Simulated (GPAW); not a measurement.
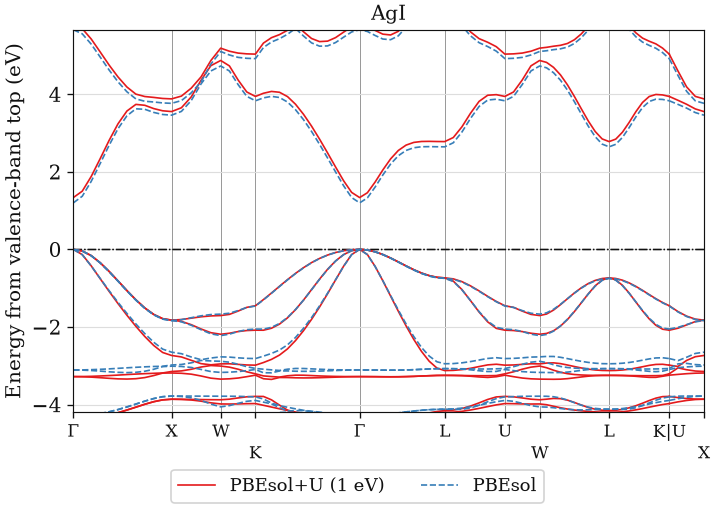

Band structures of zincblende AgI, space group F-43m, 2 atoms in the primitive cell (cubic a = 6.473 Å), by two methods on the same cell. Each is counted from its own valence-band top.

Question: What changes from one method to the other?

Answer: PBEsol+U (1 eV) gives a gap of 1.34 eV along the path and PBEsol gives a gap of 1.20 eV along the path. Over the top 3 filled bands the two differ by 0.04 eV on average.

Settings. PBEsol+U (1 eV): Ag d U = 1 eV, PAW data sets generated in the run's folder for this functional, no spin polarisation, no spin-orbit coupling, 7×7×7 k mesh, 600 eV cutoff, Fermi-Dirac smearing of 0.05 eV (GPAW 26.7.0). PBEsol: PAW data sets generated in the run's folder for this functional, no spin polarisation, no spin-orbit coupling, 7×7×7 k mesh, 600 eV cutoff, Fermi-Dirac smearing of 0.05 eV (GPAW 26.7.0).

Spin-orbit coupling is left out, which matters for I. LDA, GGA and most meta-GGA functionals understate gaps.

Wall times with 2 atoms in the input: PBEsol+U band structure, 77 s; PBEsol band structure, 81 s. They ran on one thread of Intel Xeon Platinum 8375C (Ice Lake). Each time covers all that its run computed. The hosts were shared with other jobs, which can slow a run.
